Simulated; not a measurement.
# Ge: geometry relaxation (part 1 of 2)

System: Ge (slab, 16 atoms in the cell).
Method: DFT PBE+D3(BJ), scalar-relativistic, plane waves, PAW, no spin polarisation.

The structure derives from an entry of the Crystallography Open Database. The input holds or restrains some coordinates. It belongs to a series of runs on one base structure; here: clean slab, lower planes held. Figures and captions count atoms from 1; the log counts them from 0 in places.

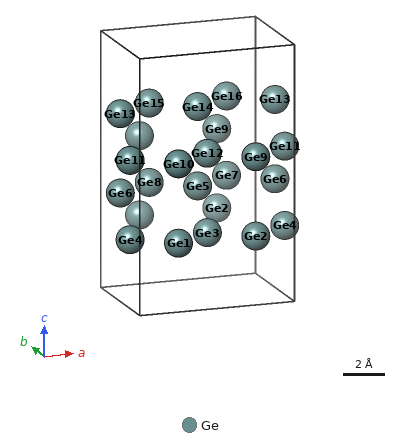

The input geometry (spheres-only view of the cell of the calculation, with the vacuum cut short, seen slightly off an axis; atoms are numbered from 1 in the order of the input). An atom can appear more than once, as a periodic image.

## Key numbers

| quantity | value |
| --- | --- |
| outcome | converged under the restraints of the input |
| electrons treated | 224 |
| free energy | −68716.6736 eV |
| work function, top face | 4.58 eV |
| work function, bottom face | 4.57 eV |
| Fermi energy | 0.000 eV |
| gap on the k-point mesh | none (metallic) |
| final volume | 1012.71 Å³ |
| work function (upper face) | 4.58 eV |
| largest force (length of the vector) at the end, held atoms and coordinates included | 0.118 eV/Å |
| hardware | 4 threads of AMD EPYC (Zen 5), 32 GiB of memory available, shared host |
| wall time | 21 s (CPU time 84 s) |
| peak memory | 2.8 GiB |

## Input
```yaml
crystal:
  lattice:
    - [8.0601468051, 0.0, 0.0]
    - [0.0, 5.6993844632, 0.0]
    - [0.0, 0.0, 22.0451101038]
  atoms:
    - { symbol: Ge, position: [0.25, 0.0, 0.3628922678] }
    - { symbol: Ge, position: [0.75, 0.0, 0.3628922678] }
    - { symbol: Ge, position: [0.5, 0.25, 0.3628922678] }
    - { symbol: Ge, position: [0.0, 0.25, 0.3628922678] }
    - { symbol: Ge, position: [0.5, 0.5, 0.4542974226] }
    - { symbol: Ge, position: [0.0, 0.5, 0.4542974226] }
    - { symbol: Ge, position: [0.75, 0.75, 0.4542974226] }
    - { symbol: Ge, position: [0.25, 0.75, 0.4542974226] }
    - { symbol: Ge, position: [0.75, 0.0, 0.5457025774] }
    - { symbol: Ge, position: [0.25, 0.0, 0.5457025774] }
    - { symbol: Ge, position: [0.0, 0.25, 0.5457025774] }
    - { symbol: Ge, position: [0.5, 0.25, 0.5457025774] }
    - { symbol: Ge, position: [0.0, 0.5, 0.6371077322] }
    - { symbol: Ge, position: [0.5, 0.5, 0.6371077322] }
    - { symbol: Ge, position: [0.25, 0.75, 0.6371077322] }
    - { symbol: Ge, position: [0.75, 0.75, 0.6371077322] }
basis:
  ecutwfc: 420
kpoints:
  mp_grid: { grid: [3, 4, 1] }
hamiltonian:
  xc: pbe
  dispersion: d3bj
scf:
  occupations: { method: gaussian, width: 0.1 }
output:
  forces: true
  eigenvalues: true
  write_density: true
  write_potential: true
  elf: true
  volumetric_format: npy
relax:
  adjacent_minimum: "off"
  f_tol: 0.03
  max_steps: 70
  constraints: [{ sites: [0, 1, 2, 3, 4, 5, 6, 7] }]
efield:
  axis: 3
  dipole_correction: true
  ramp_width: 0.04
```

Launch command:
```bash
dft run input.yaml --threads 4 --pin off --max-ram 10240MiB --backend cpu --events-out ev --progress --plain --runs-dir out
```

## Output
```
Engine: dft, x86_64-unknown-linux-gnu
Pseudopotentials: kind: paw
Pseudopotential: Ge, paw, valence charge 14, recommended cutoff 420 eV (normal), Ge.paw
Functional definition: PBE
  parameter kappa = 0.804
  parameter beta = 0.06672455060314922
  exchange = pbe_x(kappa = kappa, mu = beta*pi^2/3)
  correlation = pbe_c(beta = beta)
Crystal: 16 atoms, lattice volume = 1012.706 Å³
Basis set: ecut = 420 eV, 19873 PW (Γ), exchange–correlation on 108×80×300 points (8 copies of the dense FFT grid, shifted against one another)
Bands: 135, of which v1, the nominal top of the filled ones, is band 112 counted from 1 (111 counted from 0)
Symmetry: 8 space group operations
k-points: 6 of 12
Non-local potential: Ge, projectors of the file, l = 0: 2, l = 1: 2, l = 2: 3, l = 3: 1
PAW form: soft (Blöchl's): semilocal exchange-correlation on the pseudo side does not see the compensation charge
PAW one-centre angular grid: Ge, 590 points (default); XC on 64 Gauss nodes
Initial density: superposition of atomic densities (neutral atoms: chi_scale 0, normalization atom), corrected by the library's trained network
Initial wavefunctions: pseudopotential atomic-orbital guess
Functional: x = pbe(κ = 0.804, μ = 0.2195149727645171), c = pbe(β = 0.06672455060314922)
SCF iter   1: F=—  HF=-68716.655985 eV  |F-HF|=—  |Δ(HF+E_count)|=         —  Δρ=2.03e-3  dr2=8.04e-2  ethr=1.77e-3  p=0.000 e·Å  D=1.37e-13 V/Å  ΔV_dip=-0.00 eV  dr2_dipole=2.53e-7  V_vac-E_F(+/−)=4.60/4.60 eV  ⟨swp⟩=5.7  Hψ=2881  notcnv=0  defer=24
efield: sawtooth ramp at fractional position 0.9800 (placed from the atoms, in the widest stretch of the axis that holds none; the zero of the levels goes with the place), width 0.0400; the density the first Hamiltonian is built on has a dipole p = 0.000 e·Å; the dipole correction subtracts the counter field D = 1.37e-13 V/Å, which shifts the + side's vacuum level by -0.00 eV against the − side's; the planar-averaged density in the ramp window peaks in size at 1.7e-5 e/Å³
preconditioner: auto → LDOS  [metal: Δε(μ)=0.089 eV  Ē_g=21.865 eV  σ=0.100 eV  W_gap=0.44  n_scr=160 (ndim 8)  ℏωp=17.5 eV  f_vac=0.585  D(μ)=7.74/eV (n_scr^D=28)  β→1.0]
SCF iter   2: F=—  HF=-68716.643717 eV  |F-HF|=—  |Δ(HF+E_count)|=   1.23e-2  Δρ=1.10e-3  dr2=2.52e-2  ethr=3.59e-5  p=0.000 e·Å  D=9.54e-6 V/Å  ΔV_dip=-0.00 eV  dr2_dipole=1.04e-6  V_vac-E_F(+/−)=4.57/4.57 eV  ⟨swp⟩=2.3  Hψ=1654  notcnv=0  defer=71
SCF iter   3: F=—  HF=-68716.638999 eV  |F-HF|=—  |Δ(HF+E_count)|=   4.72e-3  Δρ=3.77e-4  dr2=3.40e-3  ethr=1.13e-5  p=-0.000 e·Å  D=-2.11e-7 V/Å  ΔV_dip=0.00 eV  dr2_dipole=6.36e-9  V_vac-E_F(+/−)=4.59/4.58 eV  ⟨swp⟩=2.0  Hψ=1401  notcnv=0  defer=71
SCF iter   4: F=—  HF=-68716.638714 eV  |F-HF|=—  |Δ(HF+E_count)|=   2.85e-4  Δρ=1.03e-4  dr2=2.24e-4  ethr=1.52e-6  p=-0.000 e·Å  D=-8.61e-7 V/Å  ΔV_dip=0.00 eV  dr2_dipole=2.58e-8  V_vac-E_F(+/−)=4.58/4.58 eV  ⟨swp⟩=3.0  Hψ=1576  notcnv=0  defer=71
SCF iter   5: F=—  HF=-68716.638804 eV  |F-HF|=—  |Δ(HF+E_count)|=   9.03e-5  Δρ=4.26e-5  dr2=2.33e-5  ethr=1.00e-7  p=0.000 e·Å  D=7.54e-7 V/Å  ΔV_dip=-0.00 eV  dr2_dipole=1.43e-8  V_vac-E_F(+/−)=4.58/4.58 eV  ⟨swp⟩=2.0  Hψ=1170  notcnv=0  defer=71
SCF iter   6: F=-68716.638802 eV  HF=-68716.638802 eV  |F-HF|=2.85e-7  |Δ(HF+E_count)|=   2.77e-6  Δρ=1.13e-5  dr2=2.62e-6  ethr=1.00e-8  p=-0.000 e·Å  D=-4.95e-8 V/Å  ΔV_dip=0.00 eV  dr2_dipole=4.51e-11  V_vac-E_F(+/−)=4.58/4.58 eV  ⟨swp⟩=19.3  Hψ=7830  notcnv=0
SCF 1 converged in 6 iterations: F = -68716.638802 eV  dr2 = 2.62e-6
  greatest PAW one-centre occupation: 0.998 electrons in one spin orbital (limit 2), on the Ge atom at site 15 (counted from 0), in its partial waves of l = 2
relax step   1: F+E_penalty+E_count = -68716.63880180 eV  Δ(F+E_penalty+E_count) = +0.000e0 eV  max|allowed force component| = 2.198e-1 eV/Å  Δτ_max = 0.0000 Å  (6 SCF iters, dr2 threshold 2.25e-5 eV, accepted)
Initial density: handed on by an earlier stage of this run
Initial wavefunctions: those handed on with the density
iter 1 solved again at ethr=1.86e-5 eV; its pass at ethr=3.10e-3 eV (dr2=4.17e-2 eV) is discarded
SCF iter   1: F=—  HF=-68716.673974 eV  |F-HF|=—  |Δ(HF+E_count)|=         —  Δρ=1.80e-3  dr2=5.57e-2  ethr=1.86e-5  p=0.000 e·Å  D=2.78e-6 V/Å  ΔV_dip=-0.00 eV  dr2_dipole=1.84e-2  V_vac-E_F(+/−)=4.58/4.58 eV  ⟨swp⟩=2.0  Hψ=2375  notcnv=0  defer=77
efield: sawtooth ramp at fractional position 0.9800 (handed on by an earlier solve), width 0.0400; the density the first Hamiltonian is built on has a dipole p = 0.000 e·Å; the dipole correction subtracts the counter field D = 2.78e-6 V/Å, which shifts the + side's vacuum level by -0.00 eV against the − side's; the planar-averaged density in the ramp window peaks in size at 1.1e-5 e/Å³
eigensolver tolerance schedule calibrated: the retry pair's looser diagonalisation under-reported the residual by θ = 0.25 (0.11/decade); ethr = c·dr2/N_el runs at the constant in force after the calibration composes with the one it found (an armed cap, an earlier calibration), c = 7.8e-2
preconditioner: auto → LDOS  [insulator: Δε(μ)=0.110 eV  Ē_g=21.838 eV  σ=0.100 eV  W_gap=0.52  n_scr=160 (ndim 8)  ℏωp=17.5 eV  f_vac=0.580  D(μ)=6.95/eV (n_scr^D=18)  ε∞_Penn≈1.6  β→1.0]
SCF iter   2: F=—  HF=-68716.674153 eV  |F-HF|=—  |Δ(HF+E_count)|=   1.80e-4  Δρ=7.15e-4  dr2=4.48e-2  ethr=1.86e-5  p=-0.011 e·Å  D=-1.96e-3 V/Å  ΔV_dip=0.04 eV  dr2_dipole=2.08e-2  V_vac-E_F(+/−)=4.60/4.56 eV  ⟨swp⟩=2.7  Hψ=1145  notcnv=0  defer=77
SCF iter   3: F=—  HF=-68716.671499 eV  |F-HF|=—  |Δ(HF+E_count)|=   2.65e-3  Δρ=1.53e-4  dr2=1.36e-3  ethr=1.57e-5  p=-0.001 e·Å  D=-2.23e-4 V/Å  ΔV_dip=0.00 eV  dr2_dipole=5.74e-4  V_vac-E_F(+/−)=4.58/4.57 eV  ⟨swp⟩=2.0  Hψ=863  notcnv=0  defer=77
SCF iter   4: F=—  HF=-68716.671770 eV  |F-HF|=—  |Δ(HF+E_count)|=   2.71e-4  Δρ=3.81e-5  dr2=7.13e-5  ethr=4.76e-7  p=-0.002 e·Å  D=-2.99e-4 V/Å  ΔV_dip=0.01 eV  dr2_dipole=2.52e-5  V_vac-E_F(+/−)=4.58/4.57 eV  ⟨swp⟩=2.0  Hψ=888  notcnv=0  defer=77
SCF iter   5: F=-68716.671764 eV  HF=-68716.671767 eV  |F-HF|=2.87e-6  |Δ(HF+E_count)|=   3.21e-6  Δρ=1.54e-5  dr2=2.49e-6  ethr=1.06e-9  p=-0.002 e·Å  D=-3.18e-4 V/Å  ΔV_dip=0.01 eV  dr2_dipole=8.79e-8  V_vac-E_F(+/−)=4.58/4.57 eV  ⟨swp⟩=18.0  Hψ=7265  notcnv=0
SCF 2 converged in 5 iterations: F = -68716.671764 eV  dr2 = 2.49e-6
  greatest PAW one-centre occupation: 0.998 electrons in one spin orbital (limit 2), on the Ge atom at site 13 (counted from 0), in its partial waves of l = 2
relax step   2: F+E_penalty+E_count = -68716.67176436 eV  Δ(F+E_penalty+E_count) = -3.296e-2 eV  max|allowed force component| = 5.632e-2 eV/Å  Δτ_max = 0.0674 Å  (5 SCF iters, dr2 threshold 3.02e-6 eV, accepted)
SCF iter   1: F=—  HF=-68716.673530 eV  |F-HF|=—  |Δ(HF+E_count)|=         —  Δρ=5.13e-4  dr2=4.17e-3  ethr=1.97e-5  p=-0.002 e·Å  D=-3.16e-4 V/Å  ΔV_dip=0.01 eV  dr2_dipole=1.33e-3  V_vac-E_F(+/−)=4.58/4.57 eV  ⟨swp⟩=2.0  Hψ=1236  notcnv=0  defer=78
efield: sawtooth ramp at fractional position 0.9800 (handed on by an earlier solve), width 0.0400; the density the first Hamiltonian is built on has a dipole p = -0.002 e·Å; the dipole correction subtracts the counter field D = -3.16e-4 V/Å, which shifts the + side's vacuum level by +0.01 eV against the − side's; the planar-averaged density in the ramp window peaks in size at 1.5e-5 e/Å³
preconditioner: auto → LDOS  [insulator: Δε(μ)=0.126 eV  Ē_g=21.831 eV  σ=0.100 eV  W_gap=0.57  n_scr=160 (ndim 8)  ℏωp=17.5 eV  f_vac=0.580  D(μ)=6.61/eV (n_scr^D=16)  ε∞_Penn≈1.6  β→1.0]
SCF iter   2: F=—  HF=-68716.673554 eV  |F-HF|=—  |Δ(HF+E_count)|=   2.34e-5  Δρ=1.90e-4  dr2=2.99e-3  ethr=1.86e-6  p=-0.005 e·Å  D=-8.35e-4 V/Å  ΔV_dip=0.02 eV  dr2_dipole=1.34e-3  V_vac-E_F(+/−)=4.59/4.57 eV  ⟨swp⟩=2.3  Hψ=1265  notcnv=0  defer=78
SCF iter   3: F=—  HF=-68716.673370 eV  |F-HF|=—  |Δ(HF+E_count)|=   1.84e-4  Δρ=4.59e-5  dr2=1.48e-4  ethr=1.33e-6  p=-0.002 e·Å  D=-3.72e-4 V/Å  ΔV_dip=0.01 eV  dr2_dipole=6.32e-5  V_vac-E_F(+/−)=4.58/4.57 eV  ⟨swp⟩=2.0  Hψ=862  notcnv=0  defer=78
SCF iter   4: F=—  HF=-68716.673368 eV  |F-HF|=—  |Δ(HF+E_count)|=   2.12e-6  Δρ=1.23e-5  dr2=6.41e-6  ethr=6.59e-8  p=-0.002 e·Å  D=-3.95e-4 V/Å  ΔV_dip=0.01 eV  dr2_dipole=2.08e-6  V_vac-E_F(+/−)=4.58/4.57 eV  ⟨swp⟩=1.7  Hψ=746  notcnv=0  defer=78
SCF iter   5: F=—  HF=-68716.673587 eV  |F-HF|=—  |Δ(HF+E_count)|=   2.19e-4  Δρ=3.49e-6  dr2=1.21e-7  ethr=2.86e-9  p=-0.002 e·Å  D=-4.02e-4 V/Å  ΔV_dip=0.01 eV  dr2_dipole=2.23e-9  V_vac-E_F(+/−)=4.58/4.57 eV  ⟨swp⟩=2.0  Hψ=1166  notcnv=0  defer=78
SCF iter   6: F=-68716.673587 eV  HF=-68716.673587 eV  |F-HF|=5.11e-8  |Δ(HF+E_count)|=   1.78e-7  Δρ=1.10e-6  dr2=7.04e-8  ethr=4.46e-11  p=-0.002 e·Å  D=-3.98e-4 V/Å  ΔV_dip=0.01 eV  dr2_dipole=2.71e-8  V_vac-E_F(+/−)=4.58/4.57 eV  ⟨swp⟩=16.7  Hψ=6059  notcnv=0
SCF 3 converged in 6 iterations: F = -68716.673587 eV  dr2 = 7.04e-8
relax step   3: F+E_penalty+E_count = -68716.67358722 eV  Δ(F+E_penalty+E_count) = -1.823e-3 eV  max|allowed force component| = 2.565e-3 eV/Å  Δτ_max = 0.0177 Å  (6 SCF iters, accepted)
```

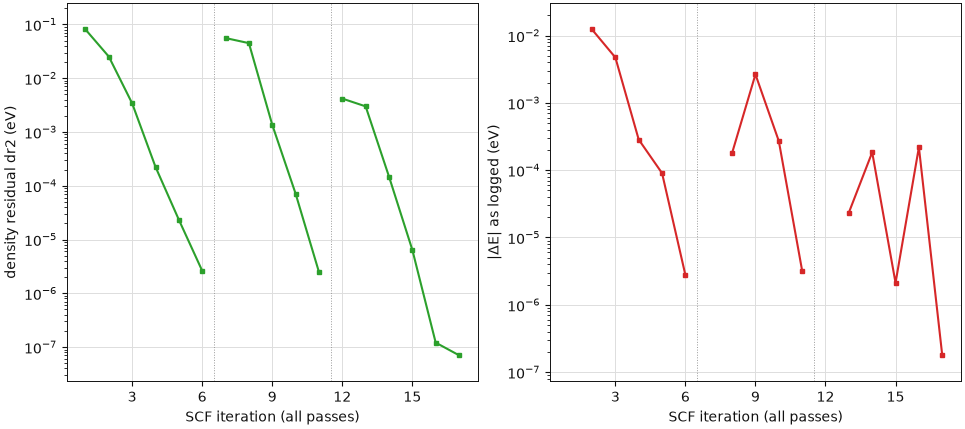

Convergence of the self-consistent field: density residual dr2 and size of the energy change against the SCF iteration. The dotted lines part the SCF passes of the relaxation: geometry steps, rejected trials and re-solves on a re-selected basis. The passes take 6, 5 and 6 iterations.

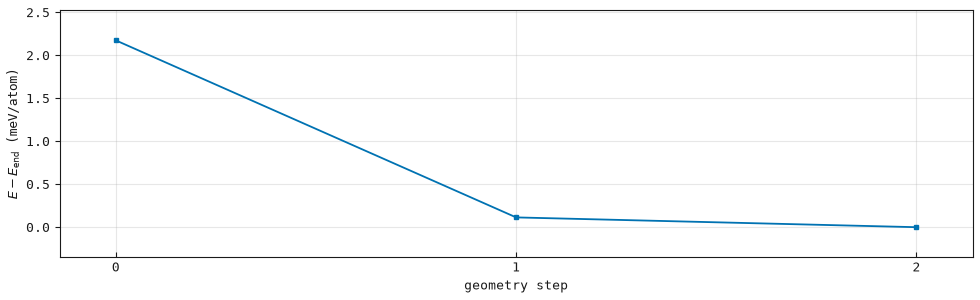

Progress of the restrained relaxation, step by step (the first geometry is step 0 here and step 1 in the log).

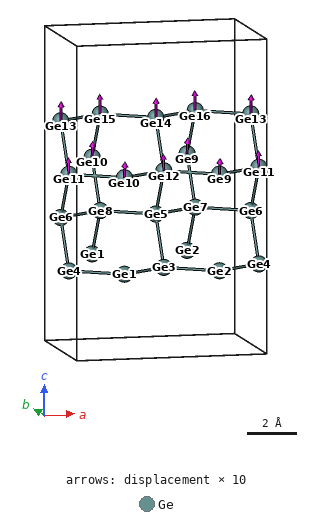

The starting structure with the displacements as pink arrows, magnified 10 times (ball-and-stick view of the cell of the calculation, with the vacuum cut short, seen slightly off an axis). The largest moves, 0.085 Å, are those of Ge13, Ge14, Ge15 and Ge16. The cell doesn't change. Distances before and after: Ge5–Ge12 2.468 → 2.519 Å, Ge10–Ge11 2.468 → 2.482 Å. The energy falls by 2.2 meV per atom in 2 geometry steps. Largest force component left free by the constraints: 0.22 eV/Å at the start, 0.0026 eV/Å at the end. (Atoms are counted from 1 in the order of the input.)

```
SCF converged after 6 iterations
Free energy (F): -68716.673587 eV
Harris-Foulkes:  -68716.673587 eV  (|F-HF|=5.11e-8)
Internal energy: -68716.640405 eV  (E = F + TS)
E sigma→0 (E₀):  -68716.656996 eV
Entropy (-TS):   -0.033183 eV (-2.074 meV/atom)
Fermi energy:    -0.000248 eV
Dipole field:    D = -0.000496 V/Å  (p = -0.002778 e·Å, saw-weighted, corrected)
Work function:   Φ+ = 4.5808 eV   Φ− = 4.5699 eV
Levels:          The Fermi level and band energies are counted from a zero that moves with the ramp; work functions are not
--- Per-component energies (eV) ---
  E_band       = -4211.298146
  E_kinetic    = 1765.682487
  E_local      = -187649.328336  (includes V_loc(G=0)·N_el)
  E_nonlocal   = 6673.754901
  E_hartree    = 90490.697840
  E_xc         = -1200.071594
  E_vxc        = -1020.112921  (∫ρ·V_xc dr)
  E_paw        = -32293.589044  (= ΣΔE_a)
  E_vpaw       = -4962.699940  (= ΣTr[D̂ρ^β])
  E_aug_tail   = 0.004828  (compensation charges beyond the density's cutoff)
  E_efield     = 0.000001  (sawtooth field / dipole correction)
  E_vefield    = 0.004313  (∫n·V_field dr)
  E_ewald      = 53499.831402
  E_disp       = -3.622889  (pairwise vdW)
  E_smearing   = -0.033183  (= −TS)
  E_closure    = -0.000000  (closes the sum)
  Σ components = -68716.673587   (vs F -68716.673587, Δ=0.00e0)
--- Forces (eV/Å), atoms counted from 1 ---
  atom   1  Ge    -0.00000000    -0.05227686    -0.00163220
  atom   2  Ge    -0.00000000    -0.05227686    -0.00163220
  atom   3  Ge    -0.00000000     0.05227686    -0.00163220
  atom   4  Ge    -0.00000000     0.05227686    -0.00163220
  atom   5  Ge     0.00000000    -0.11766216     0.00209667
  atom   6  Ge     0.00000000    -0.11766216     0.00209667
  atom   7  Ge    -0.00000000     0.11766216     0.00209667
  atom   8  Ge    -0.00000000     0.11766216     0.00209667
  atom   9  Ge     0.00000000     0.00061735     0.00152137
  atom  10  Ge     0.00000000     0.00061735     0.00152137
  atom  11  Ge    -0.00000000    -0.00061735     0.00152137
  atom  12  Ge    -0.00000000    -0.00061735     0.00152137
  atom  13  Ge     0.00000000    -0.00256456    -0.00198172
  atom  14  Ge     0.00000000    -0.00256456    -0.00198172
  atom  15  Ge     0.00000000     0.00256456    -0.00198172
  atom  16  Ge     0.00000000     0.00256456    -0.00198172
  max |Σ_I F_I| component: 1.65e-5 eV/Å
--- Band table (eV; the first three rows and the last of 6) ---
```
